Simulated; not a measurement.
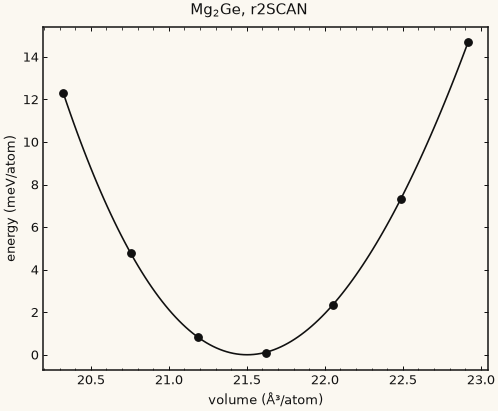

The plot gives the computed energy against volume for Mg₂Ge, space group Fm-3m (No. 225).

Structure:
```
CELL_PARAMETERS angstrom
0.00000 3.18900 3.18900
3.18900 0.00000 3.18900
3.18900 3.18900 0.00000
ATOMIC_POSITIONS crystal
Ge 0.00000 0.00000 0.00000
Mg 0.75000 0.75000 0.75000
Mg 0.25000 0.25000 0.25000
```

Method: all-electron LAPW DFT, no spin polarisation; energies at scaled volumes of the given cell, shape and fractions fixed, counted from the fit's minimum, third-order Birch-Murnaghan fit. Level: r2SCAN.

- k mesh: 7×7×7
- occupations: Fermi–Dirac
- smearing width: 0.05 eV
- potentials: all electron LAPW, scalar relativistic
- program settings: basis error eV/atom 0.002

From this curve and the settings, what does the calculation give for the pressure at the same points?

The pressure falls from 3.53 GPa at volume 20.32 Å³/atom to −3.14 GPa at 22.92 Å³/atom, and changes sign near 21.50 Å³/atom.

```csv
volume (Å³/atom),pressure (GPa)
20.32,3.53
20.76,2.12
21.19,0.84
21.62,-0.31
22.05,-1.35
22.49,-2.29
22.92,-3.14
```

The r2SCAN equation of state behind this (3 atoms in its input) took 15 s of wall time on 2 threads of Intel Xeon 6975P-C (Granite Rapids). The host was shared, and the program was a development build.
